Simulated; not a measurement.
Consider Al₃Cu.

Input

```
crystal:
  lattice:
    - [3.853034385, 0.0, 0.0]
    - [0.0, 3.853034385, 0.0]
    - [0.0, 0.0, 3.853034385]
  atoms:
    - { symbol: Al, position: [0.0, 0.5, 0.5] }
    - { symbol: Al, position: [0.5, 0.0, 0.5] }
    - { symbol: Al, position: [0.5, 0.5, 0.0] }
    - { symbol: Cu, position: [0.0, 0.0, 0.0] }
basis:
  ecutwfc: 420
kpoints:
  mp_grid: { grid: [12, 12, 12] }
hamiltonian:
  xc: pbesol
scf:
  occupations: { method: gaussian, width: 0.1 }
output:
  forces: true
  stress: true
  eigenvalues: true
  write_density: true
  write_potential: true
  elf: true
  volumetric_format: npy
```

Command:

```sh
dft run input.yaml --threads 1 --pin off --max-ram 2560MiB --backend cpu --events-out ev --progress --plain --runs-dir out
```

Below, planes, directions and counts refer to the conventional cell (a = 3.85 Å, b = 3.85 Å, c = 3.85 Å, α = 90.00°, β = 90.00°, γ = 90.00°).

Space group Pm-3m; a structure from a database of computed crystals, not necessarily the ambient phase; changed on purpose from its base cell (volume × 0.97); computed pressure about 3 GPa in this cell; computed without spin polarisation.

Computed with DFT PBEsol, scalar-relativistic, plane waves, PAW.

Q: Predict the valence pseudo-density and electron localisation function between the atoms.

A: Al–Cu (2.72 Å): the density is about 0.23 e/Å³ at the midpoint; the ELF is about 0.45 at the midpoint.

Q: Does the calculation make it a metal, or give it a gap?

A: It has no gap at the Fermi level in this calculation.

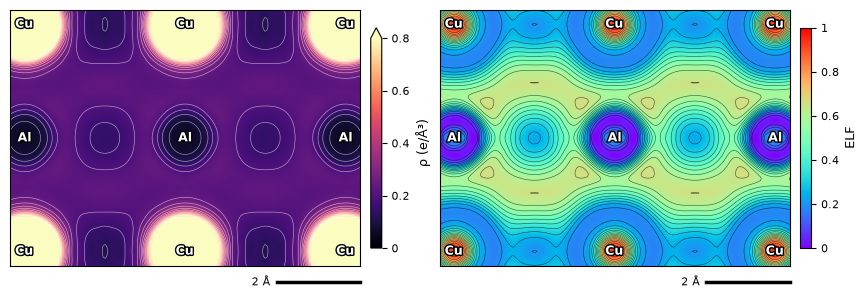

Computed valence pseudo-density and electron localisation function on the (110) plane of the conventional cell, in this order. 

In a PAW calculation such maps are meaningful between the atoms, not at the nuclei.

Cost: a run of the PBEsol single point behind this (4 atoms in its input) took 3 s on one thread of Intel Xeon 6975P-C (Granite Rapids), with a peak memory of 0.42 GiB. The host was shared, and the program was a development build.
